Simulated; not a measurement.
# Calculations on RbBiS2

**1. A change**

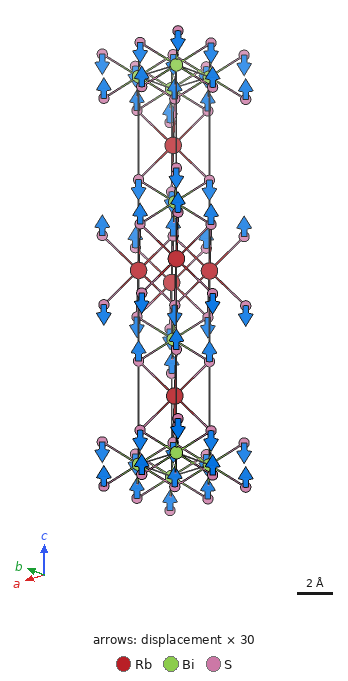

A symmetric starting cell of RbBiS$_{2}$. The blue arrows show how the atoms are displaced (without the part that the change of the cell carries along), magnified 30 times. Besides, the cell is strained by +0.3 % along c and +6.3 % across it (volume +13.3 %). A ball-and-stick model of the conventional cell (3 times the calculation's cell), seen from a free direction. Lengths and directions refer to the drawn axes.

Level of theory: DFT PBEsol, scalar-relativistic, plane waves, PAW. Settings: plane-wave cutoff 420 eV; k-point mesh 9 × 9 × 9; occupations gaussian; smearing width 0.02 eV; no spin polarisation.

Q: Describe the displacements and the computed response.

A: The S atoms are displaced by 0.04 Å relative to the cell. No relaxation follows. The starting cell wasn't computed here and needn't be at equilibrium, so the pressure needn't be due to the change alone. Among the bonded contacts that change: Rb–S 3.325 → 3.469 Å, Bi–S 2.859 → 2.967 Å. The space group stays R-3m (No. 166). The pressure is −5.1 GPa (not all of it need come from the change, since the unchanged cell can be under pressure at this level too). The principal stresses (compression positive) are −3.6 GPa along c and −5.8 GPa across it. The largest forces, 0.26 eV/Å, act on 2 S atoms of the calculation's cell. The forces point along the displacements, not back (cosine 1.00).

**2. A change**

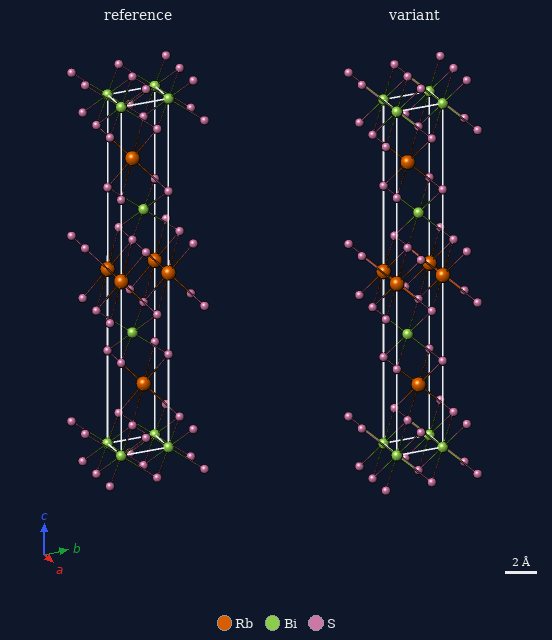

Left: a symmetric starting cell of RbBiS2. Right: the same structure after one change, at the same scale. Style: ball-and-stick. Shown: the conventional cell (3 times the calculation's cell), slightly off an axis. Lengths and directions refer to the drawn axes.

Method: DFT PBEsol, scalar-relativistic, plane waves, PAW. Settings: plane-wave cutoff 420 eV; k-point mesh 9 × 9 × 9; occupations gaussian; smearing width 0.02 eV; no spin polarisation.

### What was changed?

The cell is strained by −1.4 % along c and −2.9 % across it (volume −7.1 %) and the S atoms are displaced by 0.35 Å relative to the cell. No relaxation follows. The starting cell wasn't computed here and needn't be at equilibrium, so the pressure needn't be due to the change alone.

### What does the change do?

Some distances before and after: Rb–S 3.325 → 3.019 Å, Bi–S 2.859 → 2.994 Å. The space group stays R-3m (No. 166). The pressure is −0.8 GPa (not all of it need come from the change, since the unchanged cell can be under pressure at this level too). The principal stresses (compression positive) are −3.9 GPa along c and 0.7 GPa across it. The largest forces, 2.3 eV/Å, act on 2 S atoms of the calculation's cell. The forces point straight back along the displacements (cosine −1.00).

**3. Distortion**

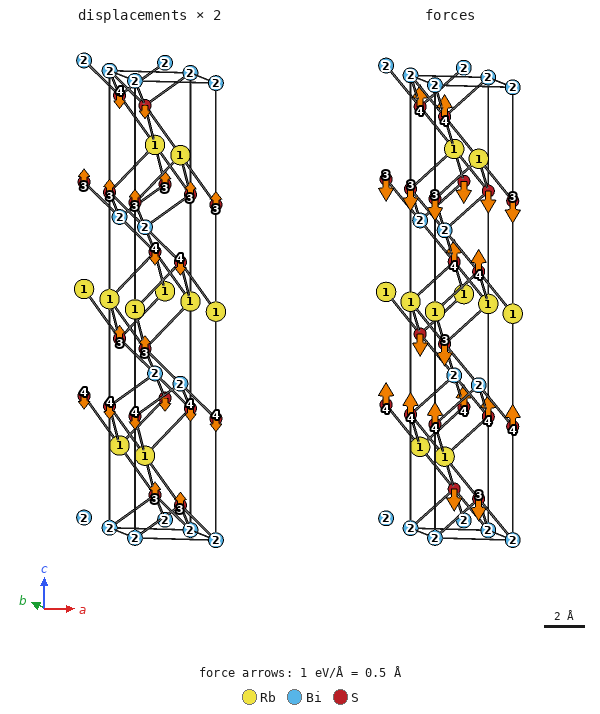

Left: a symmetric starting cell of RbBiS2, with orange arrows for the displacements applied to it (without the part that the change of the cell carries along). Right: the displaced structure with the computed forces. Besides, the cell is strained by −0.9 % along c and −3.9 % across it (volume −8.6 %). Style: ball-and-stick. Shown: the conventional cell (3 times the calculation's cell), repeated 1 × 2 × 1 with one cell outlined, slightly off an axis. Lengths and directions refer to the drawn axes.

All numbers below come from DFT PBEsol, scalar-relativistic, plane waves, PAW. (plane-wave cutoff 420 eV; k-point mesh 9 × 9 × 9; occupations gaussian; smearing width 0.02 eV; no spin polarisation)

**How do the forces relate to the distortion?**

The S atoms are displaced by 0.35 Å relative to the cell: S3 0.35 Å along +c. No relaxation follows. The starting cell wasn't computed here and needn't be at equilibrium, so the pressure needn't be due to the change alone. Near-neighbour distances before and after: Rb–S 3.325 → 3.006 Å, Bi–S 2.859 → 2.981 Å. The space group stays R-3m (No. 166). The pressure is −0.1 GPa (not all of it need come from the change, since the unchanged cell can be under pressure at this level too). The principal stresses (compression positive) are −3.6 GPa along c and 1.7 GPa across it. The largest forces, 2.3 eV/Å, act on S3 and S4; on S3 it points along −c. The forces point straight back along the displacements (cosine −1.00).

Cost: 3 timed runs behind this (PBEsol single point; inputs of 4 atoms) took 22 to 33 s of wall time each, on one thread (processor not recorded). Launch command: `dft run input.yaml --threads 1 --pin off --max-ram 1331MiB --backend cpu --events-out ev --progress --plain --runs-dir out`. The program was a development build.
